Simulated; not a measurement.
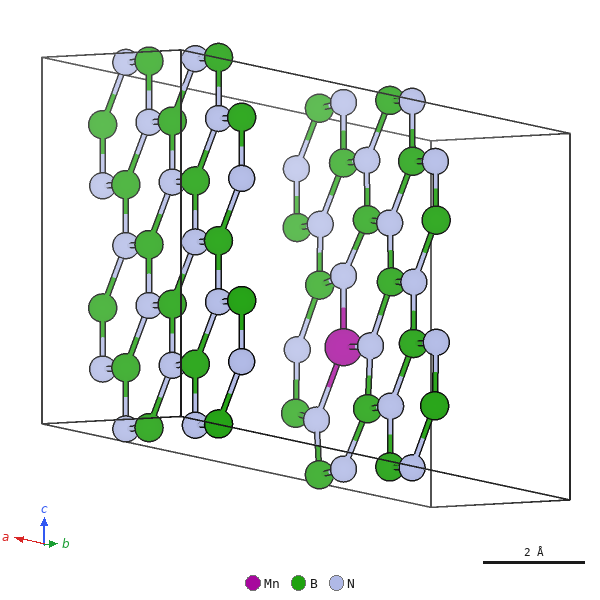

The crystal in a ball-and-stick representation, seen from a general direction. The frame is the supercell; atoms at its boundary are shown with their periodic copies. The host is BN, in a cell of 48 sites, and the cell is neutral.

Where does the cell differ from the host, and how?

Manganese on a boron site (a substitutional impurity). It is bonded to three N in a trigonal planar arrangement at about 1.7 Å.

The numbers come from an electronic-structure code, DFT PBE, scalar-relativistic, plane waves, PAW, using a kinetic-energy cutoff of 420 eV, k-points on a 2×2×2 grid, Gaussian smearing of 0.01 eV, collinear spins.

Does the defective cell carry a moment?

Yes, 2.0 μB in the cell.

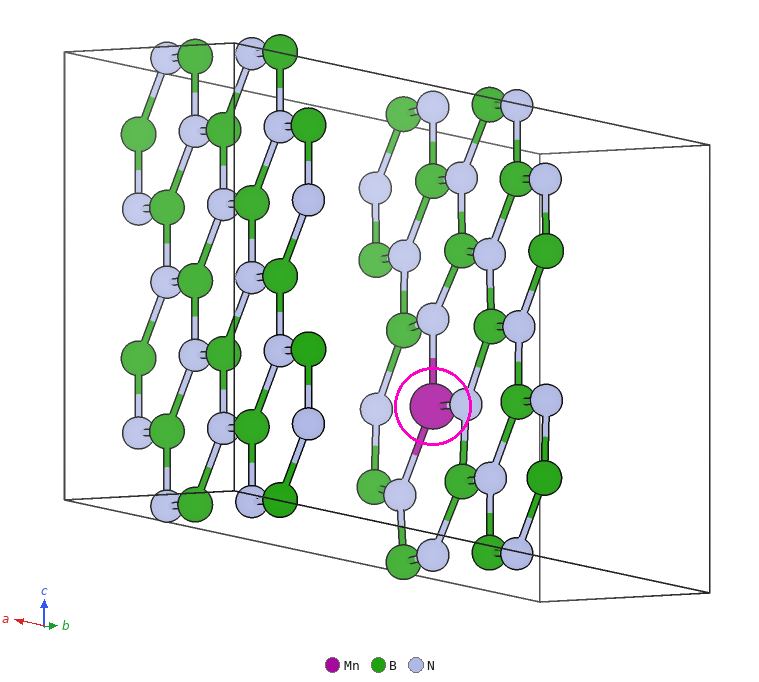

The same cell with a ring at the defect's site.

The atoms were relaxed in the host's cell with DFT PBE, scalar-relativistic, plane waves, PAW.

A run of the PBE relaxation behind this (48 atoms in its input) took 1.9 min on 4 threads of Arm Neoverse V1, with a peak memory of 2.1 GiB. The machine was shared, and the program was a development build.
